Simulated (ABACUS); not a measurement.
# BaO2: 7 runs along one coordinate

System: BaO2 (I4/mmm, 3 atoms in the cell).
Method: Kohn-Sham DFT of a periodic cell, PBEsol, SPMS ONCV 1.0 PBE, no spin polarisation (ABACUS 3.10.1).

The 7 runs differ only in the geometry, by an even scaling of the cell at fixed fractional positions. The structure derives from an entry of the Crystallography Open Database.

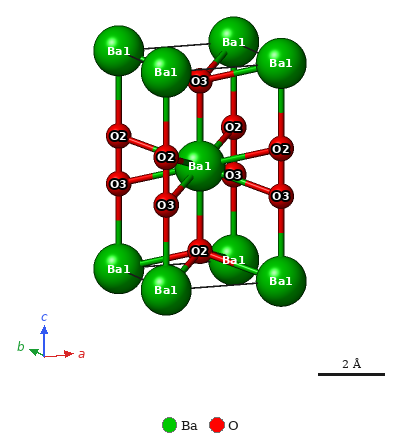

Figure 1. The structure of run 4 (ball-and-stick view of the cell 2 times as large as that of the calculation, set on its symmetry axes, seen slightly off an axis; atoms are numbered from 1 in the order of the input). An atom can appear more than once, as a periodic image.

**Input file of run 4**
```
INPUT_PARAMETERS
suffix              BaO2
calculation         scf
basis_type          pw
pseudo_dir          ./
symmetry            1
dft_functional      pbesol
ecutwfc             84
pseudo_rcut         7
nspin               1
nbands              15
ks_solver           dav
smearing_method     fd
smearing_sigma      0.00367493
scf_thr             1e-08
scf_nmax            100
mixing_type         broyden
mixing_beta         0.7
cal_force           1
cal_stress          1
kpar                4
```

**File STRU of run 4**
```
ATOMIC_SPECIES
Ba 137.3270 56_Ba_10_2.8_2.8_pbe_n_v1.0.upf
O 15.9990 08_O_6_1.2_1.4_pbe_n_v1.0.upf

LATTICE_CONSTANT
1.8897261246

LATTICE_VECTORS
-1.9008000000 1.9008000000 3.3893000000
1.9008000000 -1.9008000000 3.3893000000
1.9008000000 1.9008000000 -3.3893000000

ATOMIC_POSITIONS
Direct

Ba
0.0
1
0.0000000000 0.0000000000 0.0000000000 1 1 1

O
0.0
2
0.6093000000 0.6093000000 0.0000000000 1 1 1
0.3907000000 0.3907000000 0.0000000000 1 1 1
```

**File KPT of run 4**
```
K_POINTS
0
Gamma
8 8 8 0 0 0
```

Command:
```bash
OMP_NUM_THREADS=1 mpirun -np 4 abacus > log
```

Run 3 differs from it as follows:
```diff
--1.9008000000 1.9008000000 3.3893000000
-1.9008000000 -1.9008000000 3.3893000000
-1.9008000000 1.9008000000 -3.3893000000
+-1.8880425686 1.8880425686 3.3665523347
+1.8880425686 -1.8880425686 3.3665523347
+1.8880425686 1.8880425686 -3.3665523347
```

**Results, with one run withheld**

| run | volume per atom (Å³) | free energy per atom, from the lowest run given (meV) | pressure (GPa) | gap on the mesh (eV) |
| --- | --- | --- | --- | --- |
| 1 | 15.348 | 6.99 | 4.27 | 1.97 |
| 2 | 15.674 | 0.54 | 2.05 | 2.01 |
| 3 | 16.001 | ? | ? | ? |
| 4 | 16.328 | 0.00 | −1.70 | 2.09 |
| 5 | 16.654 | 5.04 | −3.27 | 2.12 |
| 6 | 16.981 | 13.12 | −4.68 | 2.15 |
| 7 | 17.307 | 23.92 | −5.94 | 2.18 |

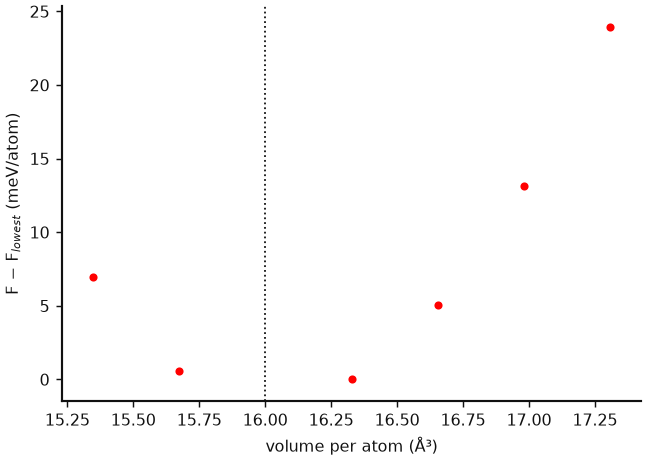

Figure 2. Free energy per atom of the runs given; the dotted line marks run 3.

What should run 3 give?

A cubic polynomial in V^(−2/3) (the Birch–Murnaghan form), fitted to the 6 runs given, misses them by at most 0.01 meV per atom. With x = V^(−2/3) − 0.15519 Å⁻², it reads F = 0.31434 − 1795.4 x + 4.0927e+05 x² + 7.2777e+05 x³ (meV per atom). At run 3 it gives −1.64 meV per atom, and the run itself gives −1.64. The slope of the fit gives a pressure −dF/dV of 0.10 GPa there, and the run prints 0.07 GPa. The fit has its minimum at 16.018 Å³ per atom, where V d²F/dV² gives 91.2 GPa. Cell shape and fractional positions are held, so this is the stiffness under even scaling; the relaxed bulk modulus wasn't computed. The gap on the mesh goes, without turning, from 1.97 eV in run 1 to 2.18 eV in run 7; run 3 has 2.05 eV. These are gaps of this functional on this mesh, which can miss the band edges; they aren't the measured gap.

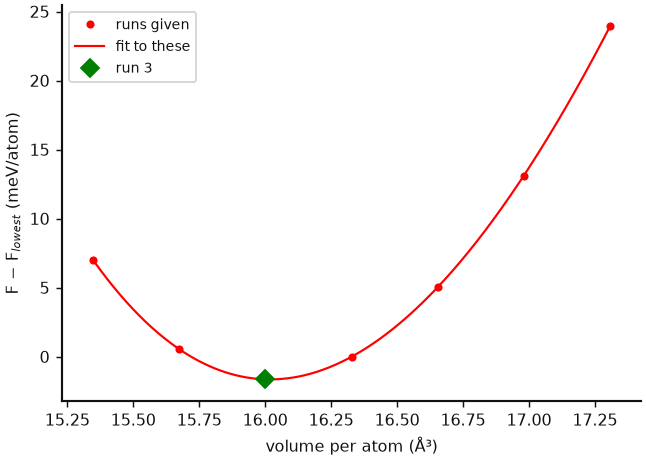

Figure 3. The fit and the withheld run.

**Some lines of the output (run 3)**
```
[...]
                          Volume (Bohr^3) = 323.941
                             Volume (A^3) = 48.003
 E_Fermi        0.5827598002         7.9288538486
 E_Fermi        0.7626249440         10.3760446752
 E_Fermi        0.7064184853         9.6113165725
 E_Fermi        0.7275818073         9.8992583406
 E_Fermi        0.7279410117         9.9041455670
 E_Fermi        0.7285476328         9.9123990708
 E_KS(sigma->0) -122.4142040476      -1665.5306911819
 E_Fermi        0.7286906807         9.9143453376
 final etot is -1665.5306912 eV
 EFERMI = 9.9143453376 eV
 TOTAL-PRESSURE: 0.698506 KBAR
 !FINAL_ETOT_IS -1665.5306911819404831 eV
```

Run times: 7 timed runs behind this (PBEsol equation of state; inputs of 3 atoms) took 41 to 71 s of wall time each (median 46 s), on 4 MPI ranks of Intel Xeon at 2.5 GHz (Skylake/Cascade Lake). The hosts were shared with other jobs, which can slow a run.
